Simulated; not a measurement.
AlSb

The calculation's input:

```
crystal:
  lattice:
    - [0.0, 3.063, 3.063]
    - [3.063, 0.0, 3.063]
    - [3.063, 3.063, 0.0]
  atoms:
    - { symbol: Sb, position: [0.0, 0.0, 0.0] }
    - { symbol: Al, position: [0.25, 0.25, 0.25] }
hamiltonian:
  xc: pbe
  pseudopotentials: { kind: paw }
kpoints:
  mp_grid: { grid: [8, 8, 8] }
scf:
  occupations: { method: fermi_dirac, width: 0.05 }
output:
  forces: true
  stress: true
  eigenvalues: true
  write_density: true
  write_potential: true
  elf: true
  volumetric_format: npy
relax:
  f_tol: 0.01
  max_steps: 40
  cell: { stress_tol: 0.05 }
```

Command:

```sh
dft run input.yaml --threads 2 --pin off --max-ram 5120MiB --backend cpu --events-out ev --progress --plain --runs-dir out
```

Below, planes, directions and counts refer to the conventional cell (a = 6.22 Å, b = 6.22 Å, c = 6.22 Å, α = 90.00°, β = 90.00°, γ = 90.00°).

The fields are those of the relaxed geometry.

Space group F-43m.

Theory: the program Kohn-Sham DFT of a periodic cell, PBE, built-in PAW.

In a PAW calculation such maps are meaningful between the atoms, not at the nuclei.

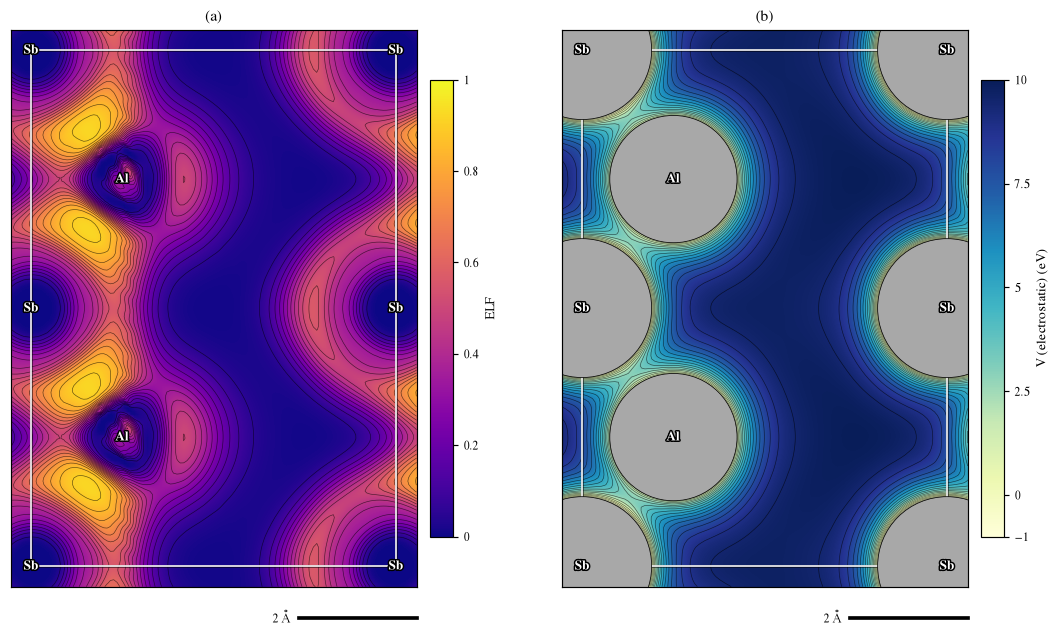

Figure 1. (a) ELF; (b) electrostatic potential energy of an electron on the (011) plane of the conventional cell. Grey discs cover the atomic cores in the potential map.

### Describe what can be read from this map.

- The section cuts through Sb and Al sites.
- Al–Sb (2.70 Å): the ELF peaks at about 0.90 between the atoms (a covalent bond).
- Outside the cores the potential energy rises away from the atoms and is highest about 2.7 Å from the nearest atoms; its zero is arbitrary.

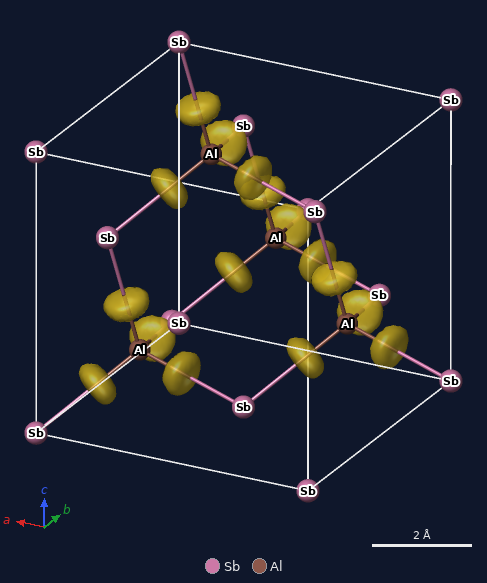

Figure 2. Isosurface of the ELF at 0.85 (yellow), seen at an oblique angle. Only the valence region is drawn (cores and ρ < 0.01 e/Å³ removed). Sticks mark near contacts.

### Describe the localisation domains.

The ELF exceeds this value in 16 regions between bonded Al–Sb atoms (shared pairs), counted in one cell of 8 atoms. Any copies at cell faces, edges or corners count once.

### Metal or insulator at this level of theory?

It is gapped, with a Kohn–Sham gap of 1.2 eV on the k-point mesh (the band edges may lie off the mesh, which would make the gap smaller).

Cost: the PBE cell relaxation behind this (2 atoms in its input) took 13 s of wall time on 2 threads of Arm Neoverse N1, with a peak memory of 0.34 GiB. The host was shared, and the program was a development build.
